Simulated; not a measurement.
System: TaN, space group Fm-3m (No. 225).

The given structure:
```yaml
crystal:
  lattice:
    - [0.00000, 2.20863, 2.20863]
    - [2.20863, 0.00000, 2.20863]
    - [2.20863, 2.20863, 0.00000]
  atoms:
    - { symbol: Ta, position: [0.50000, 0.50000, 0.50000] }
    - { symbol: N, position: [0.00000, 0.00000, 0.00000] }
```

Calculation: one atom of a crystal moved over a plane, all else fixed, by plane-wave density functional theory with PAW datasets, free energies less that of the undisturbed cell. Level: PBE, no spin polarisation.

wave cutoff 420 eV; k mesh 24×24×24; occupations Gaussian; smearing width 0.15 eV; k shift (0, 0, 0) (mesh steps); start relaxed; moved atom 2; direction 1 (0.7071, 0.7071, 0) (Cartesian unit vector); direction 2 (0, 0, 1) (Cartesian unit vector).

Predict the map of the energy change over displacement d2 and displacement d1. The grid: displacement d2 −0.6, −0.3, 0, 0.3, 0.6 Å; displacement d1 −0.6, −0.3, 0, 0.3, 0.6 Å.

At the origin the energy is lower than all eight neighbouring grid points, so a minimum lies at or close to the given structure. The energy change is least, 0.00 eV/cell, at displacement d2 of 0 Å and displacement d1 of 0 Å, and largest, 3.13 eV/cell, at displacement d2 of −0.6 Å and displacement d1 of −0.6 Å (and at equivalent points).

Energy change (eV/cell); rows displacement d1 (Å), columns displacement d2 (Å):
```csv
,-0.6,-0.3,0,0.3,0.6
-0.6,3.13,2.00,1.84,2.00,3.13
-0.3,3.07,0.78,0.39,0.78,3.07
0,3.12,0.43,0.00,0.43,3.12
0.3,3.07,0.78,0.39,0.78,3.07
0.6,3.13,2.00,1.84,2.00,3.13
```

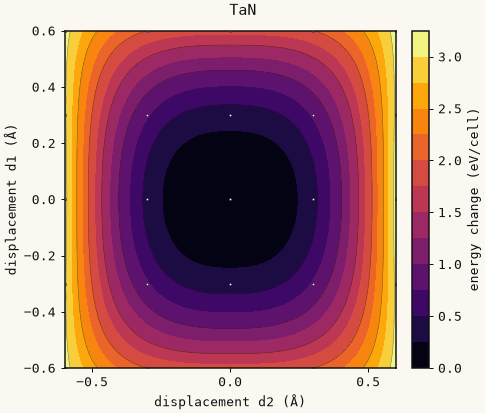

Caveats: atoms far too close at some points of the scan.

Timing: 9 of the runs behind this (PBE single point; inputs of 2 atoms) needed 3 to 72 s of wall time each (median 29 s), on 1 to 2 threads of AMD EPYC 9R45 (Zen 5) or Intel Xeon Platinum 8259CL (Skylake/Cascade Lake). Launch command of the longest: `dft run input.yaml --threads 2 --pin off --max-ram 5120MiB --backend cpu --events-out ev --progress --plain --runs-dir out`. The hosts were shared, so the times are rough. The program was a development build.
